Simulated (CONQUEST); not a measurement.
# A series of single points on CuI

System: CuI (P4/nmm, 4 atoms in the cell).
Method: Kohn-Sham DFT of a periodic cell, PBEsol, PseudoDojo NC PBEsol, no spin polarisation (CONQUEST 1.3).

The 7 runs differ only in the geometry, by an even scaling of the cell at fixed fractional positions. The structure derives from a Materials Project entry.

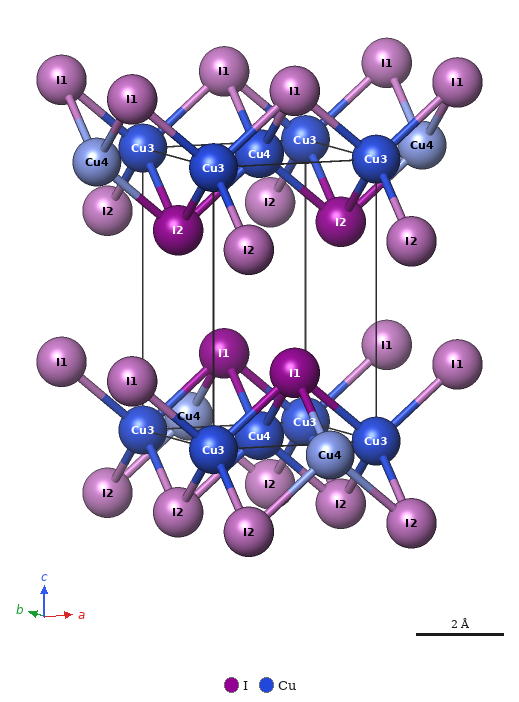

Figure 1. The structure of run 4 (ball-and-stick view of the cell of the calculation, seen slightly off an axis; neighbours outside the cell are drawn fainter; atoms are numbered from 1 in the order of the input). An atom can appear more than once, as a periodic image.

## Input of run 4
```
IO.Title CuI
IO.Coordinates coords.dat
IO.FractionalAtomicCoords T
IO.Iprint 2
IO.Iprint_init 1
General.NumberOfSpecies 2
General.PseudopotentialType hamann
AtomMove.TypeOfRun static
AtomMove.FullStress T
Grid.PointsAlongX 48
Grid.PointsAlongY 48
Grid.PointsAlongZ 72
DM.SolutionMethod diagon
Diag.MPMesh T
Diag.GammaCentred T
Diag.MPMeshX 7
Diag.MPMeshY 7
Diag.MPMeshZ 4
Diag.kT 0.00183747
minE.SCTolerance 1e-6
SC.MaxIters 100
IO.AtomChargeOutput T
%block ChemicalSpeciesLabel
1 126.900 I
2 63.550 Cu
%endblock
```

Command:
```bash
OMP_NUM_THREADS=1 Conquest
```

Lattice vectors (Å) and fractional positions of run 4:
```
   4.090196    0.000000    0.000000
   0.000000    4.090196    0.000000
   0.000000    0.000000    6.551458
I   0.500000  0.000000  0.256966
I   0.000000  0.500000  0.743034
Cu  0.000000  0.000000  0.000000
Cu  0.500000  0.500000  0.000000
```

Run 5 has the same physical settings and fractional positions; its lattice vectors (Å) are:
```
   4.117284    0.000000    0.000000
   0.000000    4.117284    0.000000
   0.000000    0.000000    6.594846
```

## Results, with one run withheld

| run | volume per atom (Å³) | free energy per atom, from the lowest run given (meV) | pressure (GPa) | gap on the mesh (eV) |
| --- | --- | --- | --- | --- |
| 1 | 25.757 | 12.67 | 2.98 | 2.03 |
| 2 | 26.305 | 4.47 | 1.86 | 1.99 |
| 3 | 26.853 | 0.22 | 0.49 | 1.96 |
| 4 | 27.401 | 0.00 | −0.31 | 1.93 |
| 5 | 27.949 | ? | ? | ? |
| 6 | 28.497 | 7.43 | −1.90 | 1.87 |
| 7 | 29.045 | 15.41 | −2.62 | 1.84 |

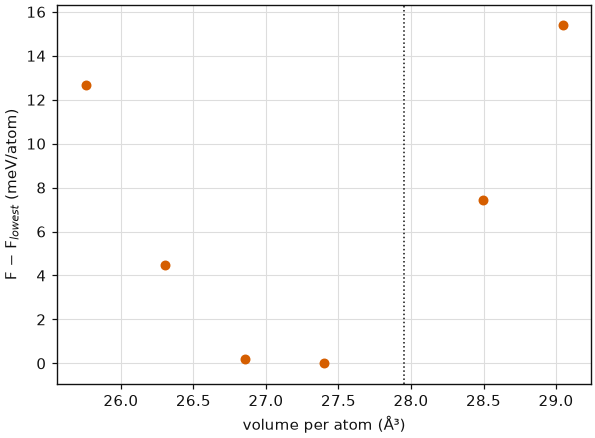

Figure 2. Free energy per atom of the runs given; the dotted line marks run 5.

What should run 5 give?

A cubic polynomial in V^(−2/3) (the Birch–Murnaghan form), fitted to the 6 runs given, misses them by at most 0.23 meV per atom. With x = V^(−2/3) − 0.11038 Å⁻², it reads F = −0.39138 − 180.57 x + 7.3814e+05 x² + 3.8066e+06 x³ (meV per atom). At run 5 it gives 2.30 meV per atom, and the run itself gives 2.40. The slope of the fit gives a pressure −dF/dV of −1.16 GPa there, and the run prints −1.07 GPa. The two needn't agree exactly: the fit is approximate, and the printed stress carries an error of its own. The fit has its minimum at 27.223 Å³ per atom, where V d²F/dV² gives 47.2 GPa. Cell shape and fractional positions are held, so this is the stiffness under even scaling; the relaxed bulk modulus wasn't computed and can be far lower in a crystal of layers, chains or molecules like this one. The gap on the mesh goes, without turning, from 2.03 eV in run 1 to 1.84 eV in run 7; run 5 has 1.90 eV. These are gaps of this functional on this mesh, which can miss the band edges; they aren't the measured gap.

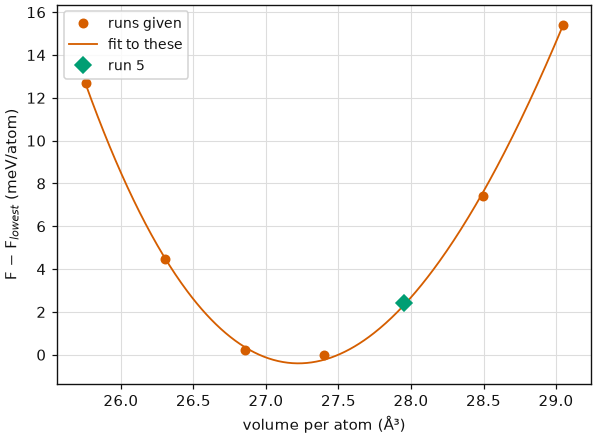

Figure 3. The fit and the withheld run.

## Some lines of the output (run 5)
```
[...]
      Using Fermi-Dirac smearing
          Free Energy (E-TS)               :      -404.825978969756022 Ha
          DFT Total Energy                 :      -404.696142705321392 Ha
          DFT Total Energy                 :      -404.715478786372842 Ha
          DFT Total Energy                 :      -404.791232257444562 Ha
          DFT Total Energy                 :      -404.792134925070172 Ha
          DFT Total Energy                 :      -404.792918401729366 Ha
          DFT Total Energy                 :      -404.792977286309792 Ha
          DFT Total Energy                 :      -404.792977879662999 Ha
          DFT Total Energy                 :      -404.792977977478529 Ha
      |* DFT total energy        =      -404.792977977478529 Ha
    force: Average pressure:     -1.07244736 GPa
```

Notes: With a small basis of atomic orbitals these values can differ much from converged plane-wave results.

Run times: 7 timed runs behind this (PBEsol equation of state) needed 1.8 to 2.2 min of wall time each (median 2.1 min), on one thread of Intel Xeon at 2.5 GHz (Skylake/Cascade Lake). The hosts were shared, so the times are rough.
